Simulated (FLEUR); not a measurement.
## Yb: 7 runs along one coordinate

System: Yb (Im-3m, 1 atom in the cell).
Method: Kohn-Sham DFT of a periodic cell, PBE, all-electron, spin-polarised (FLEUR MaX-R8.1 (later development tree)).

The 7 runs differ only in the geometry, by an even scaling of the cell at fixed fractional positions. The structure derives from a Materials Project entry.

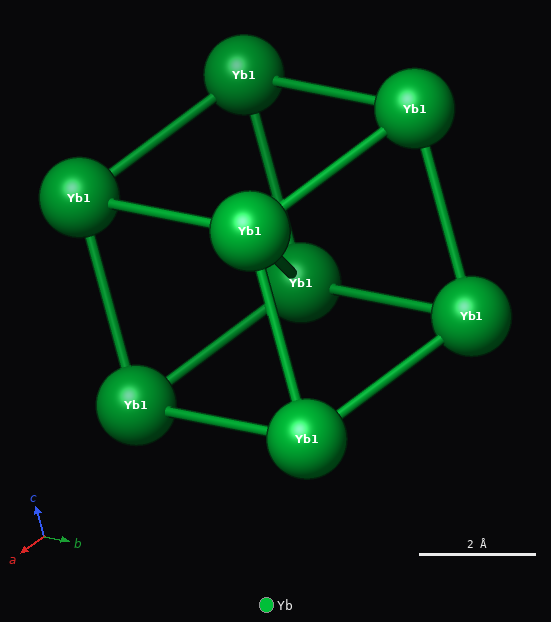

Figure 1. The structure of run 4 (ball-and-stick view of the cell of the calculation, seen at an oblique angle; atoms are numbered from 1 in the order of the input).

### Input of run 4
```
<?xml version="1.0" encoding="UTF-8" standalone="no"?>
<fleurInput fleurInputVersion="0.39">
   <comment>
      Yb                                                                                                  
   </comment>
   <calculationSetup>
      <cutoffs Kmax="4.1" Gmax="12.7" GmaxXC="12.7" numbands="0"/>
      <scfLoop itmax="60" minDistance="0.00001" maxIterBroyd="15" imix="Anderson" alpha="0.05" precondParam="0.0" spinf="2.0" sdNocoIR="T"/>
      <coreElectrons ctail="T" frcor="F" kcrel="0" coretail_lmax="0"/>
      <xcFunctional name="pbe" relativisticCorrections="F"/>
      <magnetism jspins="2"/>
      <soc l_soc="F" theta="0.0" phi="0.0" spav="F"/>
      <expertModes spex="0" secvar="F"/>
      <geometryOptimization l_f="T" forcealpha="1.0" forcemix="BFGS" epsdisp="0.0005" epsforce="0.0002"/>
      <ldaU l_linMix="F" mixParam="0.05" spinf="1.0"/>
   </calculationSetup>
   <cell>
      <bzIntegration valenceElectrons="24.0" mode="hist" fermiSmearingEnergy="0.00183747">
         <kPointListSelection listName="default-1"/>
         <!-- k-points included here -->
         <xi:include xmlns:xi="http://www.w3.org/2001/XInclude" href="kpts.xml"> </xi:include>
      </bzIntegration>
      <!-- symmetry operations included here -->
      <xi:include xmlns:xi="http://www.w3.org/2001/XInclude" href="sym.xml"> </xi:include>
      <bulkLattice scale="1.0">
         <bravaisMatrix>
            <row-1>   -4.0657136317327813     4.0657136317327813     4.0657136317327813</row-1>
            <row-2>    4.0657136317327813    -4.0657136317327813     4.0657136317327813</row-2>
            <row-3>    4.0657136317327813     4.0657136317327813    -4.0657136317327813</row-3>
         </bravaisMatrix>
      </bulkLattice>
   </cell>
   <atomSpecies>
      <species name="Ytterbium 1.000" element="Yb" atomicNumber="70">
         <mtSphere radius="2.66" gridPoints="879" logIncrement="0.015"/>
         <atomicCutoffs lmax="11" lnonsphr="8"/>
         <electronConfig flipSpins="F">
            <coreConfig>(1s1/2) (2s1/2) (2p1/2) (2p3/2) (3s1/2) (3p1/2) (3p3/2) (4s1/2) (3d3/2) (3d5/2) (4p1/2) (4p3/2) (4d3/2) (4d5/2)</coreConfig>
            <valenceConfig>(5s1/2) (5p1/2) (5p3/2) (6s1/2) (4f5/2) (4f7/2)</valenceConfig>
         </electronConfig>
         <energyParameters s="6" p="5" d="5" f="4"/>
         <lo type="SCLO" l="0" n="5" eDeriv="0"/>
         <lo type="HELO" l="1" n="6" eDeriv="0"/>
         <lo type="HELO" l="1" n="6" eDeriv="1"/>
         <lo type="SCLO" l="2" n="5" eDeriv="2"/>
         <lo type="SCLO" l="3" n="4" eDeriv="2"/>
      </species>
   </atomSpecies>
   <atomGroups>
      <atomGroup species="Ytterbium 1.000">
         <relPos label="                   1">.0000000000 .0000000000 .0000000000</relPos>
         <force calculate="T" relaxXYZ="TTT"/>
      </atomGroup>
   </atomGroups>
   <output dos="F" band="F" slice="F">
      <checks vchk="F" cdinf="F"/>
      <bandDOS minEnergy="-.5*Htr" maxEnergy="0.5*Htr" sigma="0.015" storeEVData="T"/>
      <vacuumDOS vacdos="F" integ="F" star="F" nstars="0" locx1="0.0" locy1="0.0" locx2="0.0" locy2="0.0" nstm="0" tworkf="0.0"/>
      <unfoldingBand unfoldBand="F" supercellX="1" supercellY="1" supercellZ="1"/>
      <plotting iplot="0" polar="F">
         <plot TwoD="T" vec1="  1.0  0.0  0.0" vec2="  0.0  1.0  0.0" vec3="  0.0  0.0  1.0" zero="  0.0  0.0  0.0" file="plot"/>
      </plotting>
      <chargeDensitySlicing numkpt="0" minEigenval="0.0" maxEigenval="0.0" nnne="0" pallst="F"/>
      <specialOutput eonly="F"/>
      <moessbauerParams electricFieldGradient="T" isomerShift="T" coreHyperfine="T" valenceHyperfine="T"/>
      <magneticCircularDichroism mcd="F" energyLo="-10.0" energyUp="0.0"/>
   </output>
  <!-- We include the file relax.xml here to enable relaxations (see documentation) -->
  <xi:include xmlns:xi="http://www.w3.org/2001/XInclude" href="relax.xml"> <xi:fallback/> </xi:include>
</fleurInput>
```

Command:
```bash
inpgen -f crystal.txt -profile fastHighL; fleur_MPI -warn_only
```

Lattice vectors (Å) and fractional positions of run 4:
```
  -2.151483    2.151483    2.151483
   2.151483   -2.151483    2.151483
   2.151483    2.151483   -2.151483
Yb  0.000000  0.000000  0.000000
```

Run 2 has the same physical settings and fractional positions; its lattice vectors (Å) are:
```
  -2.122405    2.122405    2.122405
   2.122405   -2.122405    2.122405
   2.122405    2.122405   -2.122405
```

### Results, with one run withheld

| run | volume per atom (Å³) | free energy per atom, from the lowest run given (meV) |
| --- | --- | --- |
| 1 | 37.446 | 0.00 |
| 2 | 38.242 | ? |
| 3 | 39.039 | 16.63 |
| 4 | 39.836 | 26.80 |
| 5 | 40.633 | 38.12 |
| 6 | 41.429 | 50.44 |
| 7 | 42.226 | 63.63 |

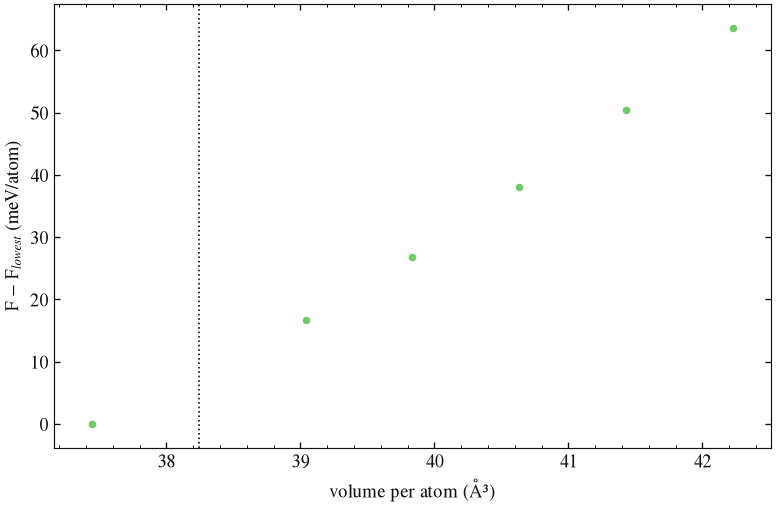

Figure 2. Free energy per atom of the runs given; the dotted line marks run 2.

Estimate the energy of run 2 from the others.

A cubic polynomial in V^(−2/3) (the Birch–Murnaghan form), fitted to the 6 runs given, misses them by at most 0.02 meV per atom. With x = V^(−2/3) − 0.08543 Å⁻², it reads F = 29.727 − 9761.8 x + 5.6172e+05 x² − 2.093e+06 x³ (meV per atom). At run 2 it gives 7.63 meV per atom, and the run itself gives 7.60. The fit has no minimum inside this range.

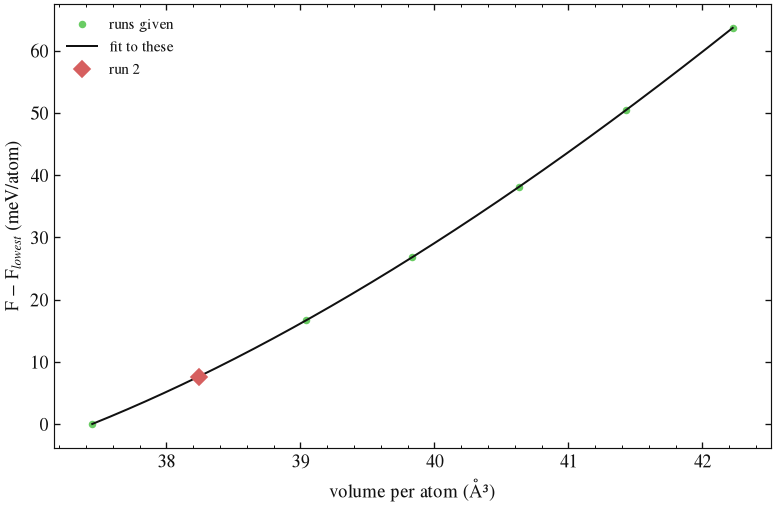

Figure 3. The fit and the withheld run.

### Output (run 2)
```
Welcome to FLEUR        (www.flapw.de)
      MaX-Release 8.1          (www.max-centre.eu)

 ========== k-point set info ==========
 Selected k-point list: default-1
 k-point list type: mesh
 9 x 9 x 9
 Number of k points: 35

 ------------Calculation Setup---------------------------
 Number of MPI-tasks      :            1
 Number of PE/node        :            1
 Number of OMP-threads    :            1
 Most efficient MPI parallelization for:
           1           5           7          35
 Additional eigenvalue parallelization possible
 Number of basis functions:          356
 Approximate size of matrices (H+S) per k-point:         0.002 GB
 --------------------------------------------------------

 Iteration:     1   Distance:      75.64196537 me/bohr^3

 Iteration:     2   Distance:      14.58697216 me/bohr^3

 Iteration:     3   Distance:      10.95275496 me/bohr^3

 Iteration:     4   Distance:      22.50444391 me/bohr^3

 Iteration:     5   Distance:      25.12364263 me/bohr^3

 Iteration:     6   Distance:       9.02559609 me/bohr^3

 Iteration:     7   Distance:       9.38397071 me/bohr^3

 Iteration:     8   Distance:       5.21881822 me/bohr^3

 Iteration:     9   Distance:       5.11699569 me/bohr^3

 Iteration:    10   Distance:       2.47308407 me/bohr^3

 Iteration:    11   Distance:       2.74108665 me/bohr^3

 Iteration:    12   Distance:       5.81578889 me/bohr^3

 Iteration:    13   Distance:       5.84442109 me/bohr^3

 Iteration:    14   Distance:       0.41730762 me/bohr^3

 Iteration:    15   Distance:       0.72755415 me/bohr^3

 Iteration:    16   Distance:       0.19114212 me/bohr^3

 Iteration:    17   Distance:       0.07659988 me/bohr^3

 Iteration:    18   Distance:       0.08093517 me/bohr^3

 Iteration:    19   Distance:       0.06599711 me/bohr^3

 Iteration:    20   Distance:       0.20754758 me/bohr^3

 Iteration:    21   Distance:       0.00176689 me/bohr^3

 Iteration:    22   Distance:       0.00215967 me/bohr^3

 Iteration:    23   Distance:       0.00231904 me/bohr^3

 Iteration:    24   Distance:       0.00015732 me/bohr^3

 Iteration:    25   Distance:       0.00024111 me/bohr^3

 Iteration:    26   Distance:       0.00007167 me/bohr^3

 Iteration:    27   Distance:       0.00001802 me/bohr^3

 Iteration:    28   Distance:       0.00000085 me/bohr^3

 ********************************************************************
 Run finished successfully
 Stop message:
   all done
 ********************************************************************
```

Wall times: PBE equation of state (6 runs), 54 s to 1.7 min each; PBE single point, 2.3 min. They ran on one thread of AMD EPYC 7R43 (Zen 3). The times give a sense of scale, and aren't a controlled comparison. The hosts were shared, so the times are rough.
